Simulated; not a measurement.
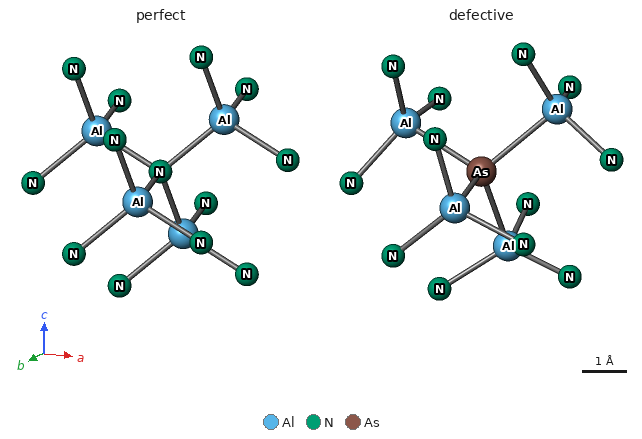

Left: perfect AlN. Right: the same region with one point defect, after relaxing the atoms in a supercell of 32 sites. A ball-and-stick model of the atoms within 3.3 Å of one point, seen from a free direction.

Level of theory: DFT PBE, scalar-relativistic, plane waves, PAW. Set-up: plane-wave cutoff 420 eV; k-point mesh 2 × 2 × 2; occupations gaussian; smearing width 0.01 eV; mesh shifted by (0.5, 0.5, 0.5); collinear spin. The cell is small and the k-mesh coarse, so the numbers are rough. A uniform background neutralises the charged cell. The axes drawn are those of the host's conventional cell.

What kind of defect was made?

A nitrogen atom is replaced by arsenic.

The charge state of the cell is +1.

What does the relaxation do around it?

In the host the N atom has 4 Al at 1.91 Å; the As atom ends with 4 Al at 2.28 Å. Of the host's atoms, an aluminium atom moves furthest from its site, by 0.37 Å.

Wall time of the runs with 32 atoms in the input, where recorded: PBE single point, 1.1 s on 4 threads of AMD EPYC 9R45 (Zen 5); PBE relaxation, 39 s on 4 threads of Intel Xeon 6975P-C (Granite Rapids). This isn't a like-for-like benchmark. The machines were shared, so the times are rough. The program was a development build.
